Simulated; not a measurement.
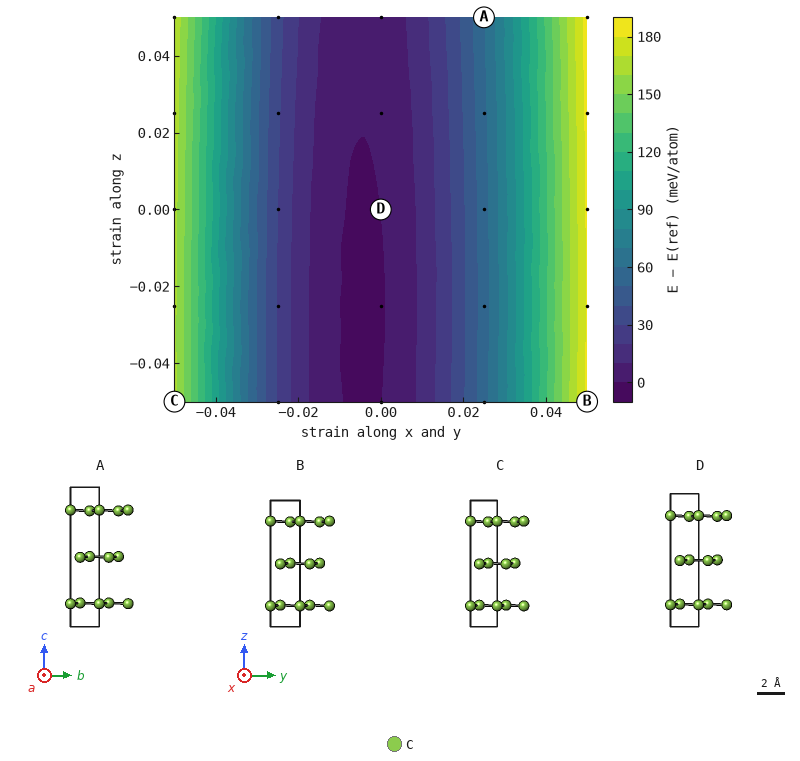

Energy scan for a crystal of C (R-3m), in which the cell is strained equally along x and y and separately along z, with the atoms kept at their fractional coordinates. x, y and z are the Cartesian axes of the input. The map is interpolated between the computed points (dots). The lettered frames are marked on it. The picture is a ball-and-stick view of the conventional cell (3 times the calculation's cell), repeated 2 × 2 × 1 with one cell outlined, seen along the a axis. Lengths and directions refer to the drawn axes.

These are results of DFT LDA, scalar-relativistic, plane waves, PAW, not measurements. Set-up: plane-wave cutoff 420 eV; k-point mesh 12 × 12 × 12; occupations gaussian; smearing width 0.05 eV; no spin polarisation. Energies (free energies at the smearing named) are counted from the cell as listed in its source, which wasn't relaxed.

Where is the lowest point of the map, and what else does it tell?

In pairs of (strain along x and y; strain along z): the lowest computed point lies at (0.000, −0.025) (−0.8 meV/atom), the highest at (0.050, 0.050) (185.0 meV/atom).  Over the ranges scanned the energy rises more along the first axis, the in-plane strain. The pressure runs from −38.0 GPa at (0.050, −0.050) to 52.0 GPa at (−0.050, −0.050). The frames lie at A (0.025, 0.050): 59.3 meV/atom, B (0.050, −0.050): 182.1 meV/atom, C (−0.050, −0.050): 162.1 meV/atom, D (0.000, 0.000): 0.0 meV/atom.

Limits of the set-up: without a dispersion correction the spacing of layers or molecules that only dispersion holds together is unreliable.

Time and hardware: 25 of the runs behind this (LDA single point; inputs of 2 atoms) took 1.6 to 4.7 s of wall time each (median 3.1 s), on one thread of Intel Xeon at 2.5 GHz (Skylake/Cascade Lake) or Intel Xeon at 2.7 GHz. Launch command: `dft run input.yaml --threads 1 --pin off --max-ram 2560MiB --backend cpu --events-out ev --progress --plain --runs-dir out`. The hosts were shared, so the times are rough. The program was a development build.
